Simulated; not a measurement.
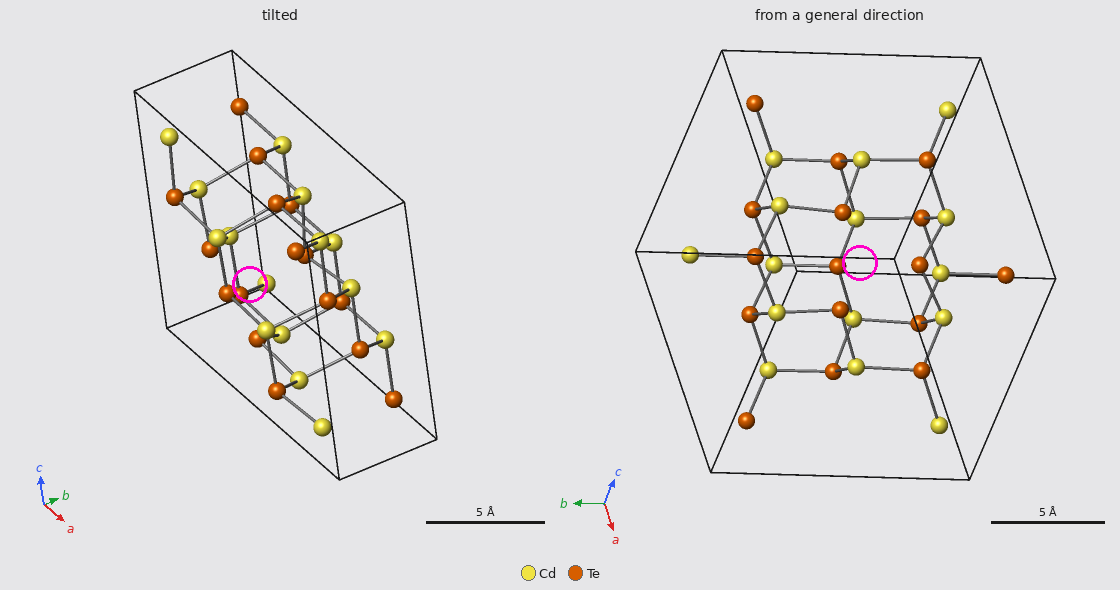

View slightly off an axis and from a general direction, drawn as a ball-and-stick model. The lines enclose the supercell; boundary atoms appear with their images. The host is CdTe, in a cell of 32 sites, and the cell carries a charge of -2. A ring marks the defect's site.

> How does this supercell depart from the perfect host?

A cadmium vacancy. Around the empty site lie four Te at about 2.6 Å.

Computational set-up: DFT PBE, scalar-relativistic, plane waves, PAW, an energy cutoff of 420 eV, 2×2×2 k-mesh, Gaussian smearing of 0.02 eV, collinear spins.

> Does the defect leave unpaired spin?

No net moment.

The atoms were relaxed in the host's cell with the program, DFT PBE, scalar-relativistic, plane waves, PAW.

The PBE relaxation behind this (31 atoms in its input) took 5.4 min on 8 threads of Arm Neoverse V2, with a peak memory of 12 GiB. The machine was shared, and the program was a development build.
